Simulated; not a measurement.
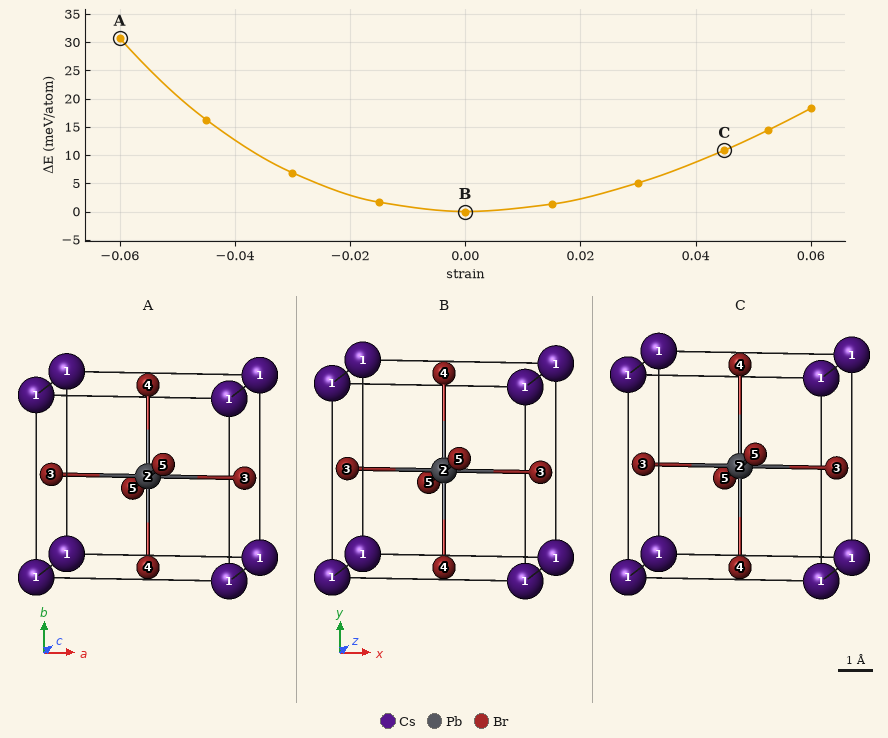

Energy scan for a crystal of CsPbBr3 (Pm-3m), in which the cell is strained along y alone, with the atoms kept at their fractional coordinates. x, y and z are the Cartesian axes of the input. The lettered frames are marked on the plot. Style: ball-and-stick. Shown: the cell of the calculation, along the c axis, with a slight tilt.

Level of theory: DFT PBEsol, scalar-relativistic, plane waves, PAW. (plane-wave cutoff 420 eV; k-point mesh 6 × 6 × 6; occupations gaussian; smearing width 0.05 eV; no spin polarisation). Energies (free energies at the smearing named) are counted from the cell as listed in its source, which wasn't relaxed.

### What does the scan show?

The lowest computed point lies at the strain 0.00 (0.0 meV/atom). The curvature at zero strain, (1/V) d²E/dε², is about 53 GPa; it is C₂₂ with clamped ions. The distortion takes the space group from Pm-3m to P4/mmm. At the strain −0.06 the cell of the drawing goes b 5.870 → 5.518 Å.

The computed points:

```tsv
strain	ΔE (meV/atom)
−0.0600	30.7
−0.0450	16.3
−0.0300	6.9
−0.0150	1.7
0.0000	0.0
0.0150	1.3
0.0300	5.1
0.0450	10.8
0.0525	14.4
0.0600	18.3
```

Run times: 10 of the runs behind this (PBEsol single point; inputs of 5 atoms) took 3.5 to 14 s of wall time each (median 10 s), on one thread of Arm Neoverse V2 or Intel Xeon 6975P-C (Granite Rapids). The hosts were shared, so the times are rough. The program was a development build.
